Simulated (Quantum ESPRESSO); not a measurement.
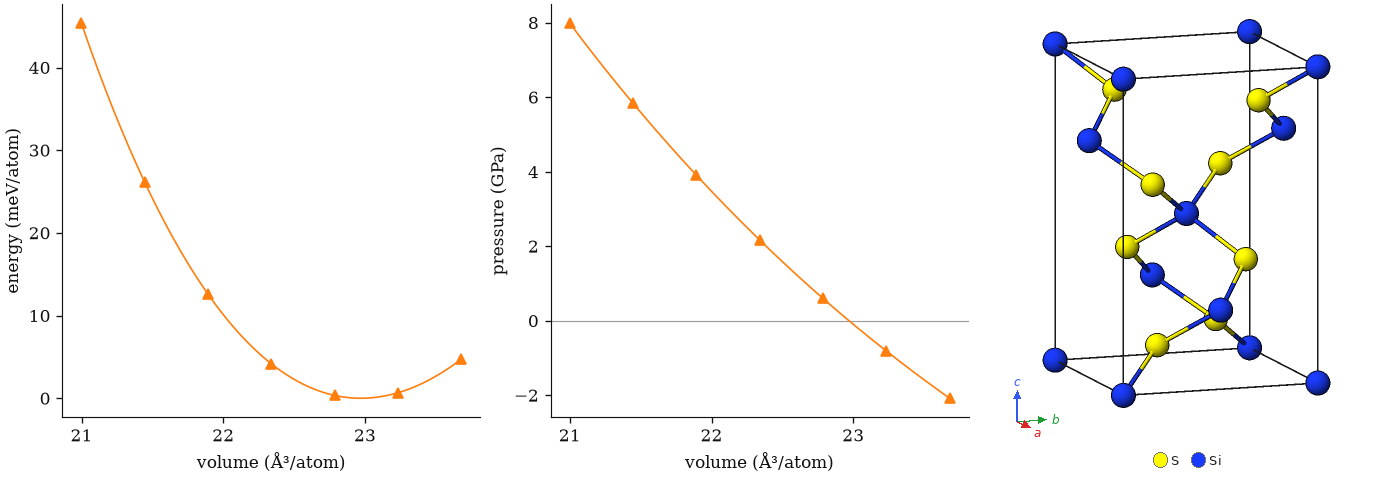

The figure shows the energy and pressure against volume for SiS₂, space group I-42d (No. 122). The conventional cell is drawn beside the plot.

Cell as given: a = 5.853 Å, b = 5.853 Å, c = 5.853 Å, α = 123.30°, β = 123.30°, γ = 84.38°; 6 atoms.

Method: plane-wave DFT, no spin polarisation; energies at scaled volumes of the given cell, shape and fractions fixed, counted from the fit's minimum, third-order Birch-Murnaghan fit (Quantum ESPRESSO 7.5). Level: PBE.

- k mesh: 7×7×7
- occupations: Fermi–Dirac
- smearing width: 0.05 eV
- potentials: SSSP 1.3 efficiency PBE
- wave cutoff: 748.3 eV
- density cutoff: 5987 eV

**How stiff is the solid, and where is its volume at rest?**

A third-order Birch–Murnaghan fit gives V0 = 22.97 Å³/atom, B0 = 73.1 GPa and B′ = 4.4.

**How does the pressure vary with volume?**

It falls from 7.99 GPa at volume 21.00 Å³/atom to −2.08 GPa at 23.68 Å³/atom, and changes sign near 22.98 Å³/atom.

Note: the atomic fractions, and in a volume scan the shape, are frozen while scaling, which makes layered, chain and framework solids too stiff.

Timing: the PBE equation of state behind this (6 atoms in its input) took 4.9 min on 2 MPI ranks of AMD EPYC 9R45 (Zen 5). Launch command: `OMP_NUM_THREADS=1 mpirun -n 2 pw.x -nk 2 -in pw.in > pw.out`. The host was shared with other jobs, which can slow a run.
